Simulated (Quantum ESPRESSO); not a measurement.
System: rutile-type SiO$_{2}$, space group P4_2/mnm (No. 136), 6 atoms in the cell.

```xyz
6
Lattice="4.2332 0.0000 0.0000 0.0000 4.2332 0.0000 0.0000 0.0000 2.6935" Properties=species:S:1:pos:R:3 pbc="T T T"
Si    0.0000    0.0000    0.0000
Si    2.1166    2.1166    1.3467
O     3.4155    0.8177    1.3467
O     1.2989    1.2989    0.0000
O     0.8177    3.4155    1.3467
O     2.9343    2.9343    0.0000
```

Quantum ESPRESSO; r2SCAN, SG15 PBE 1.2, no spin polarisation, no spin-orbit coupling, 4×4×8 k mesh, 1197 eV cutoff.

What does the calculation give for the electronic structure? The path is Γ–X–M–Γ–Z–R–A–Z|X–R|M–A.

An insulator. The gap along this path is 5.71 eV and direct: both edges lie at Γ. The top valence level at Γ is a single band, not degenerate (spin aside). The top valence band spans 2.6 eV and the lowest conduction band 3.9 eV. The direct gaps are 9.21 eV at A, 5.71 eV at Γ and 9.20 eV at X.

The potentials were made for another functional. LDA, GGA and most meta-GGA functionals understate gaps. The cell is at −7 GPa in this functional. The usual form of SiO2 is α-quartz.

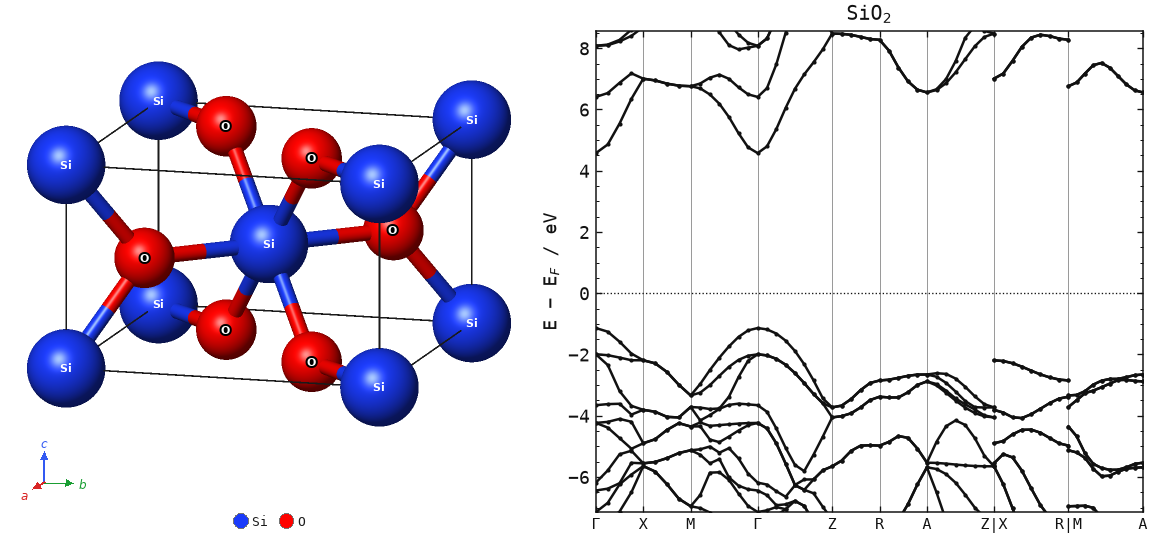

Band structure, beside the structure. Energies are counted from the Fermi level.

Run time: the r2SCAN band structure behind this (6 atoms in its input) took 2.5 min (wall time) on 4 MPI ranks of Arm Neoverse V1. The host was shared with other jobs, which can slow a run. Quantum ESPRESSO was version 7.5.
